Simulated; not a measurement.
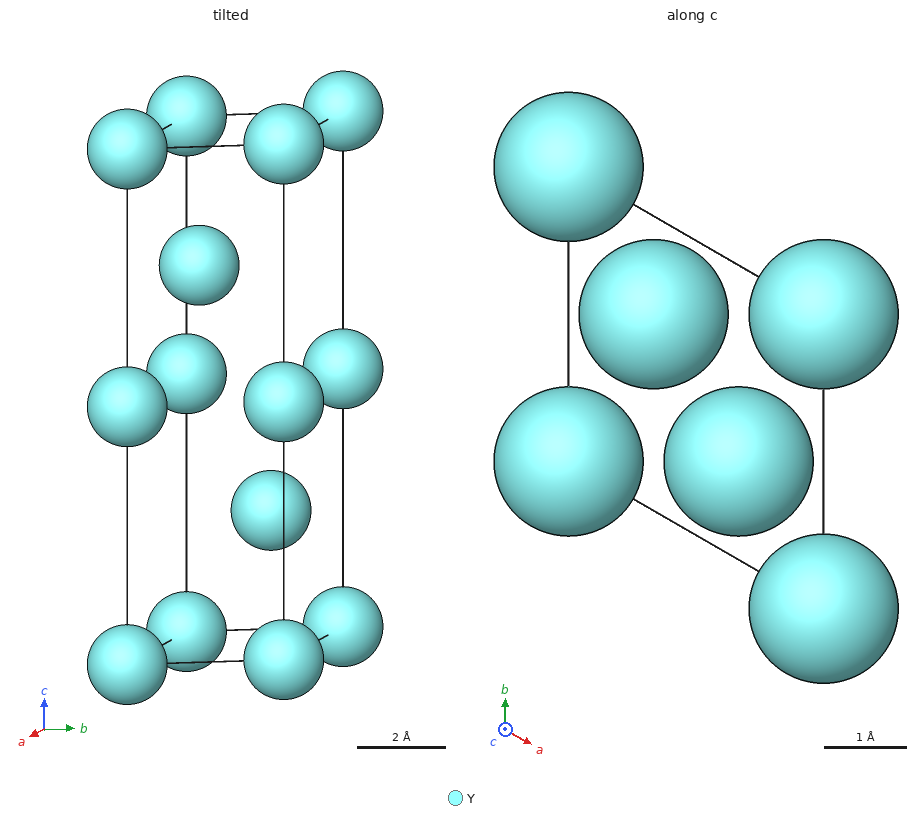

The image is a spheres-only drawing of a crystal, viewed slightly off an axis and along the c axis. Thin lines show the conventional unit cell, with boundary atoms drawn in all their periodic places.

Cell parameters: a = 3.598 Å, b = 3.598 Å, c = 12.047 Å, α = 90.00°, β = 90.00°, γ = 120.00°.

Q: Determine the atoms per cell.

A: 4 (yttrium), counting shared atoms by their share.

Q: Determine the space group.

A: P6_3/mmc (No. 194), with Y on 2a and Y on 2c.

Q: Which known structure type is this?

A: Double hexagonal close-packed (α-La type).

It derives from a structure listed in the Materials Project. Later steps of the study changed the cell or its atoms. It went into a calculation with the program.

Run time: the PBE single point behind this (4 atoms in its input) took 13 s (wall time) on one thread of Intel Xeon 6975P-C (Granite Rapids), with a peak memory of 0.68 GiB. The host was shared, and the program was a development build.
